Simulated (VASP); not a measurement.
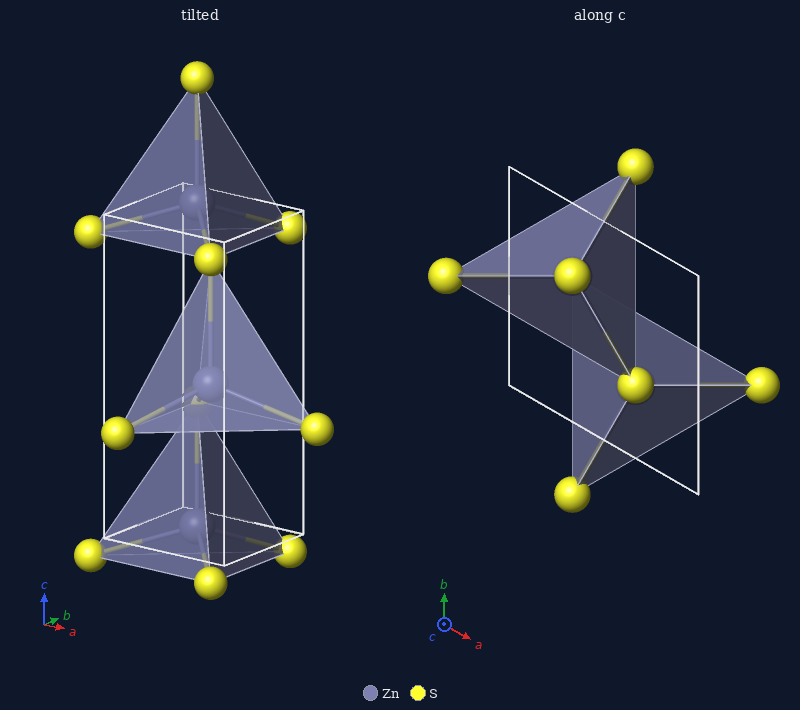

ZnS, wurtzite, space group P6₃mc (No. 186), a = 3.811 Å, b = 3.811 Å, c = 6.234 Å, α = 90.00°, β = 90.00°, γ = 120.00°. Structure drawing (polyhedral), viewed slightly off an axis and along the c axis. The edges of the conventional unit cell are marked. Some atoms of the next cells are drawn as well. This one geometry was run with nine functionals. The cell is a structure as deposited in the Crystallography Open Database.

Alike in all runs: VASP 6.6.1; cutoff 520 eV; k mesh 8 × 8 × 5 on the run's cell of 4 atoms; occupations fermi-dirac, width 0.05 eV; no spin polarisation; no spin-orbit coupling. LDA runs use LDA potentials, the others PBE ones. One further level without a band path is left out.

```tsv
level	pressure (GPa)	gap (eV)
LDA	?	?
PW91	2.4	2.24
LAK	3.5	3.32
RPBE	5.6	2.42
TPSS	1.7	2.46
SCAN	-0.5	2.77
MS2	-0.1	2.64
revTPSS	0.1	2.41
rSCAN	-0.1	2.80
```

**Fill in the row of LDA.**

Pressure -3.7 GPa; gap 2.02 eV. That is the lowest pressure of all.

**Order the levels by the equilibrium volume that these pressures point to, smallest first.**

LDA (-3.7 GPa), SCAN (-0.5 GPa), rSCAN and MS2 (-0.1 GPa), revTPSS (0.1 GPa), TPSS (1.7 GPa), PW91 (2.4 GPa), LAK (3.5 GPa), RPBE (5.6 GPa). A higher pressure at one volume points to a larger equilibrium volume, as long as the bulk moduli are alike; rows a few tenths of a GPa apart can't be told apart.

Gaps are the least found on the k-mesh or band path.

Caveat: rows whose functional differs from that of their potentials carry a shift in pressure and volume, which can reorder them.

Timing: 9 timed runs behind this (inputs of 4 atoms) took 1.8 to 10 min of wall time each (median 6.4 min), on one MPI rank of various AMD EPYC and Intel Xeon processors. For example: RPBE band structure, 1.8 min; PW91 band structure, 4 min; rSCAN band structure, 5.4 min; LAK band structure, 6.5 min; MS2 band structure, 7.5 min; SCAN band structure, 10 min. Launch command: `mpirun -np 1 vasp_std > vasp.out`. The times give a sense of scale, and aren't a controlled comparison. The hosts were shared with other jobs, which can slow a run.
